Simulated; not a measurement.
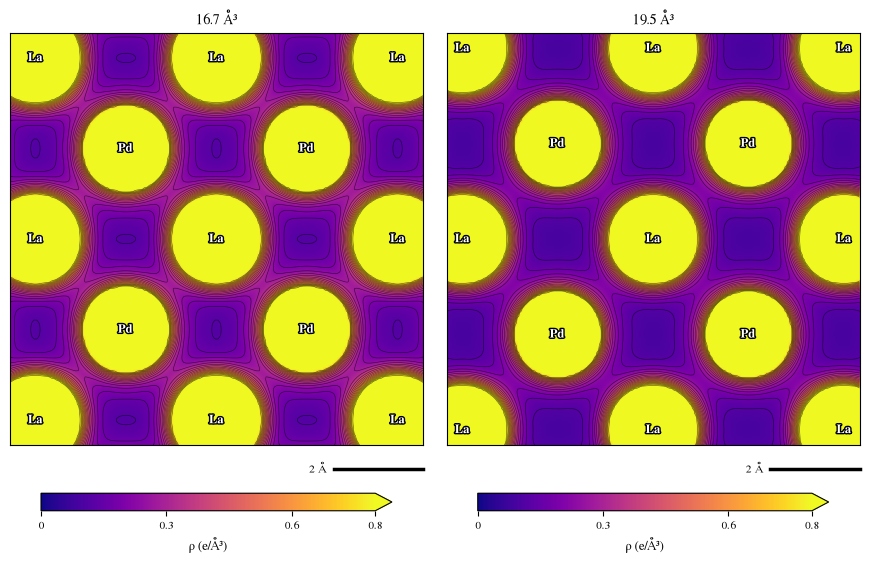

LaPd₃. The valence charge density (pseudo) of cells scaled evenly to different volumes (given per atom above each panel), on the (010) plane of each (indices in the axes of the cell below), at one length scale and on one colour scale.

Computed without spin polarisation.

The calculation used DFT PBE, scalar-relativistic, plane waves, PAW.

The largest cell:

```
La Pd
1.0
     4.27244    0.00000    0.00000
     0.00000    4.27244    0.00000
     0.00000    0.00000    4.27244
La Pd
1 3
Direct
  0.00000 0.00000 0.00000
  0.00000 0.50000 0.50000
  0.50000 0.00000 0.50000
  0.50000 0.50000 0.00000
```

| volume (Å³/atom) | La–Pd contact in the plane (Å) | ρ at its midpoint (e/Å³) | pressure (GPa) | 
| --- | --- | --- | --- |
| 16.66 | 2.867 | 0.283 | 19.2 | 
| 18.93 | 2.991 | ? | ? | 
| 19.50 | 3.021 | 0.211 | −3.0 | 

> What values belong in the row with question marks?

Over the known rows ln ρ falls by 1.91 per Å of La–Pd distance (the line through the two), which gives 0.223 e/Å³ at 2.991 Å; the calculation gives 0.224 e/Å³. For the pressure, a straight line in volume between the neighbouring rows gives 1.5 GPa; the calculation gives 0.0, lower because pressure rises ever faster on compression.

Wall time of the runs with 4 atoms in the input: PBE single point (2 runs), 9.7 to 10 s each; PBE cell relaxation, 37 s. They ran on one thread (processor not recorded). Launch command: `dft run input.yaml --threads 1 --pin off --max-ram 2560MiB --backend cpu --events-out ev --progress --plain --runs-dir out`. The times give a sense of scale, and aren't a controlled comparison. The program was a development build.
